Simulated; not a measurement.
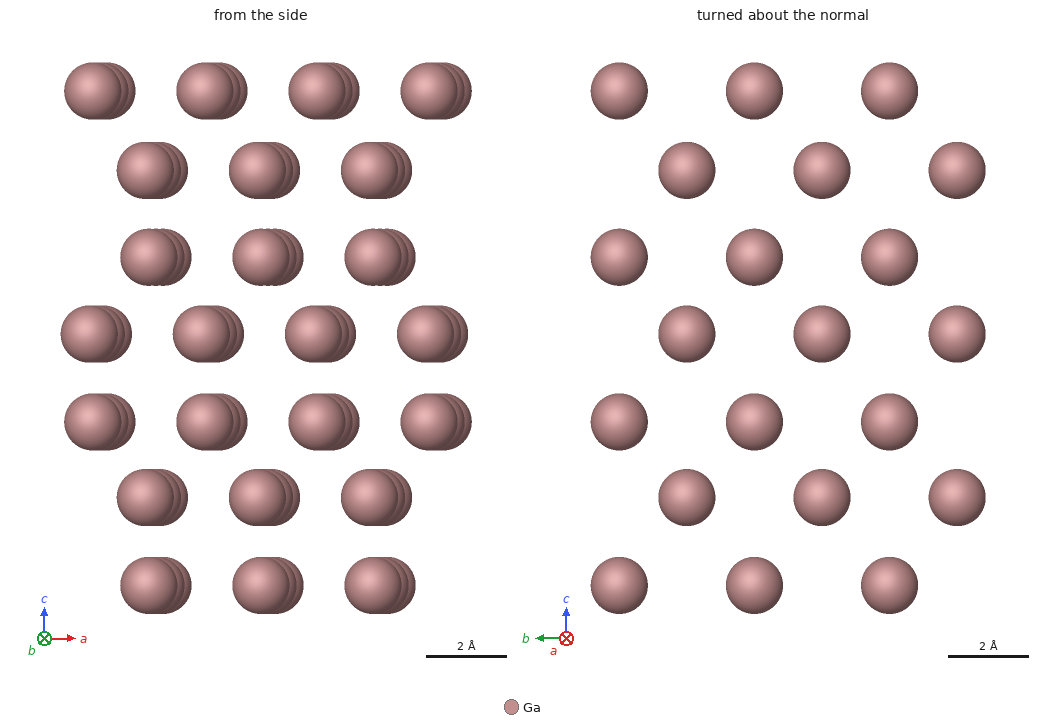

A spheres-only picture of a periodic slab, seen from the side and turned about the normal. The surface normal points up in side views; the vacuum is left out. 3×3 cells are drawn in the plane, with atoms at the edges repeated.

The cell holds 7 Ga. The slab was cut from bulk Ga (C2/c).

Read the thickness off the scale bar.

Answer. About 12 Å from the lowest to the highest atom.

What layers make up the slab, from top to bottom?

Answer. Seven planes: Ga / Ga / Ga / Ga / Ga / Ga / Ga.

Index the surface.

Answer. (0 1 0).

The calculation used DFT PBE, scalar-relativistic, plane waves, PAW, with cutoff 420 eV, k-point mesh 12×10×1, Gaussian smearing of 0.1 eV, no spin polarisation.

What work functions does the calculation give?

Answer. 4.28 eV at the top and 4.21 eV at the bottom.

The structure was taken from a structure based on an entry of the Crystallography Open Database, from which, or from its relaxed cell, a slab was cut. The atoms were relaxed in a fixed cell with the program, DFT PBE, scalar-relativistic, plane waves, PAW.

Run time: the PBE relaxation behind this (7 atoms in its input) took 3.9 min on one thread (processor not recorded). The program was a development build.
